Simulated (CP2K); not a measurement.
# Sb: 6 runs along one coordinate

System: Sb (Im-3m, 1 atom in the cell).
Method: Kohn-Sham DFT of a periodic cell, r2SCAN, GTH-SCAN with UZH-TZVP basis, no spin polarisation (CP2K 2026.2).

The 6 runs differ only in the geometry, by an even scaling of the cell at fixed fractional positions. The structure derives from a Materials Project entry.

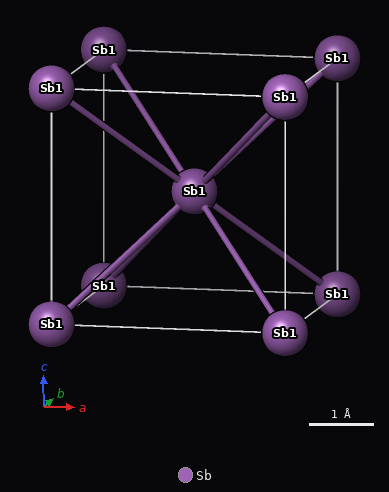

Figure 1. The structure of run 4 (ball-and-stick view of the cell 2 times as large as that of the calculation, set on its symmetry axes, seen slightly off an axis; atoms are numbered from 1 in the order of the input). An atom can appear more than once, as a periodic image.

## Input of run 4
```
&GLOBAL
  PROJECT sb_eos
  RUN_TYPE ENERGY_FORCE
  PRINT_LEVEL LOW
&END GLOBAL
&FORCE_EVAL
  METHOD QS
  STRESS_TENSOR ANALYTICAL
  &DFT
    BASIS_SET_FILE_NAME BASIS_MOLOPT_UZH
    POTENTIAL_FILE_NAME POTENTIAL_UZH
    WFN_RESTART_FILE_NAME previous-RESTART.kp
    &MGRID
      CUTOFF 675
      REL_CUTOFF 60
      NGRIDS 5
    &END MGRID
    &QS
      METHOD GPW
      EPS_DEFAULT 1.0E-9
    &END QS
    &KPOINTS
      SCHEME MONKHORST-PACK 10 10 10
      GAMMA_CENTERED T
      SYMMETRY T
      SYMMETRY_BACKEND SPGLIB
    &END KPOINTS
    &SCF
      SCF_GUESS RESTART
      EPS_SCF 1.0E-6
      MAX_SCF 100
      ADDED_MOS 8
      CHOLESKY OFF
      EPS_EIGVAL 1.0E-7
      &DIAGONALIZATION ON
        ALGORITHM STANDARD
      &END DIAGONALIZATION
      &MIXING ON
        METHOD BROYDEN_MIXING
        ALPHA 0.4
        BETA 1.5
        NBUFFER 8
      &END MIXING
      &SMEAR ON
        METHOD FERMI_DIRAC
        ELECTRONIC_TEMPERATURE 580.23
      &END SMEAR
    &END SCF
    &XC
      &XC_FUNCTIONAL
        &MGGA_X_R2SCAN
        &END MGGA_X_R2SCAN
        &MGGA_C_R2SCAN
        &END MGGA_C_R2SCAN
      &END XC_FUNCTIONAL
    &END XC
    &PRINT
      &KPOINTS ON
      &END KPOINTS
      &MULLIKEN ON
      &END MULLIKEN
      &MO ON
        ENERGIES T
        OCCUPATION_NUMBERS T
        &EACH
          QS_SCF 0
        &END EACH
        ADD_LAST NUMERIC
      &END MO
    &END PRINT
  &END DFT
  &SUBSYS
    &CELL
      A 3.2627234004 0.0000000000 0.0000000000
      B -1.0875744668 3.0761251220 0.0000000000
      C -1.0875744668 -1.5380625610 2.6640025009
      PERIODIC XYZ
    &END CELL
    &COORD
      SCALED
      Sb  0.0000000000 0.0000000000 0.0000000000
    &END COORD
    &KIND Sb
      BASIS_SET TZVP-MOLOPT-SCAN-GTH-q5
      POTENTIAL GTH-SCAN-q5
    &END KIND
    &PRINT
      &ATOMIC_COORDINATES ON
      &END ATOMIC_COORDINATES
      &CELL ON
      &END CELL
    &END PRINT
  &END SUBSYS
  &PRINT
    &FORCES ON
    &END FORCES
    &STRESS_TENSOR ON
    &END STRESS_TENSOR
  &END PRINT
&END FORCE_EVAL
```

Command:
```bash
OMP_NUM_THREADS=1 cp2k.psmp -i sb_eos.inp -o sb_eos.out
```

Lattice vectors (Å) and fractional positions of run 4:
```
   3.262723    0.000000    0.000000
  -1.087574    3.076125    0.000000
  -1.087574   -1.538063    2.664003
Sb  0.000000  0.000000  0.000000
```

Run 3 differs from it as follows:
```diff
-      A 3.2627234004 0.0000000000 0.0000000000
-      B -1.0875744668 3.0761251220 0.0000000000
-      C -1.0875744668 -1.5380625610 2.6640025009
+      A 3.2195034319 0.0000000000 0.0000000000
+      B -1.0731678107 3.0353769450 0.0000000000
+      C -1.0731678107 -1.5176884725 2.6287135444
```

## Results, with one run withheld

```csv
run,volume per atom (Å³),"free energy per atom, from the lowest run given (meV)",pressure (GPa)
1,24.640,49.26,6.95
2,25.165,29.43,5.20
3,25.689,?,?
4,26.737,0.77,0.84
5,27.262,0.00,−0.35
6,27.786,3.17,−1.42
```

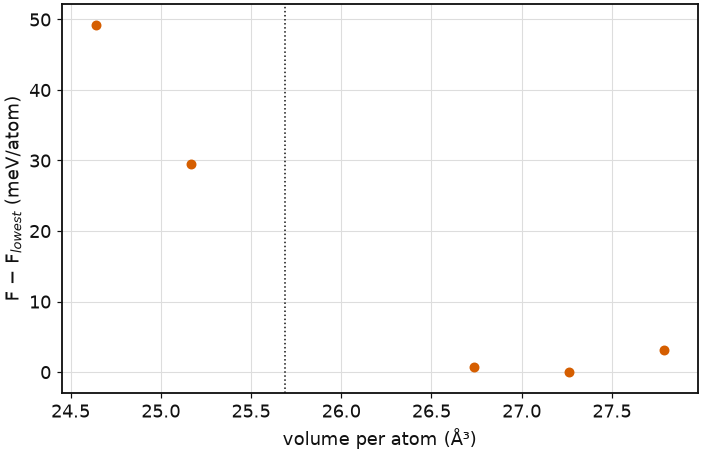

Figure 2. Free energy per atom of the runs given; the dotted line marks run 3.

What should run 3 give?

A cubic polynomial in V^(−2/3) (the Birch–Murnaghan form), fitted to the 5 runs given, misses them by at most 0.03 meV per atom. With x = V^(−2/3) − 0.11316 Å⁻², it reads F = 4.8849 + 4386.9 x + 9.4489e+05 x² − 2.6626e+06 x³ (meV per atom). At run 3 it gives 15.06 meV per atom, and the run itself gives 15.06. The slope of the fit gives a pressure −dF/dV of 3.62 GPa there, and the run prints 3.61 GPa. The fit has its minimum at 27.091 Å³ per atom, where V d²F/dV² gives 62.2 GPa: the bulk modulus at this level, since symmetry fixes the shape and the positions.

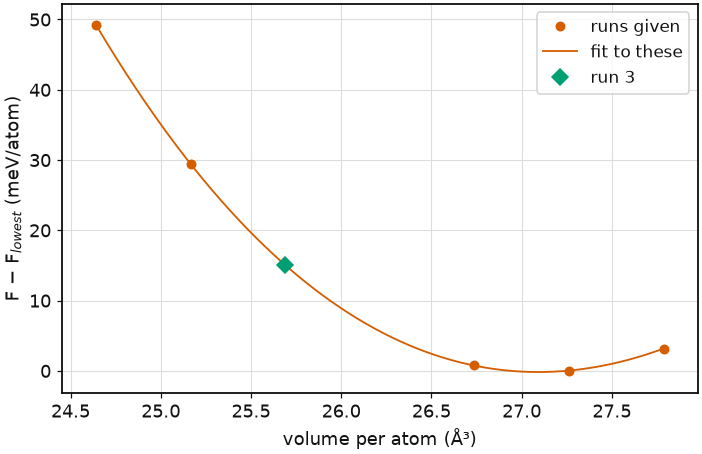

Figure 3. The fit and the withheld run.

## Some lines of the output (run 3)
```
[...]
 CELL| Volume [angstrom^3]:                                            25.688857
 CELL_REF| Volume [angstrom^3]:                                        25.688857
                        Smear method:                                FERMI_DIRAC
  Step     Update method      Time    Convergence         Total energy    Change
  Fermi energy:                                                 0.24454249092986
  Total energy:                                                -5.54963779825287
  Total energy (extrapolated to T->0):                         -5.54947309398532
 MO| E(Fermi):            0.244542 a.u.          6.654340 eV
 MO| Band gap:            0.224981 a.u.          6.122049 eV
 MO| Band gap:            0.248494 a.u.          6.761864 eV
 MO| Band gap:            0.098534 a.u.          2.681233 eV
 MO| Band gap:            0.218528 a.u.          5.946444 eV
 MO| Band gap:            0.092151 a.u.          2.507551 eV
 MO| Band gap:            0.143055 a.u.          3.892732 eV
```

Time and hardware: 6 timed runs behind this (r2SCAN single point) took 11 to 14 s of wall time each (median 13 s), on one thread of Arm Neoverse V2. The hosts were shared with other jobs.
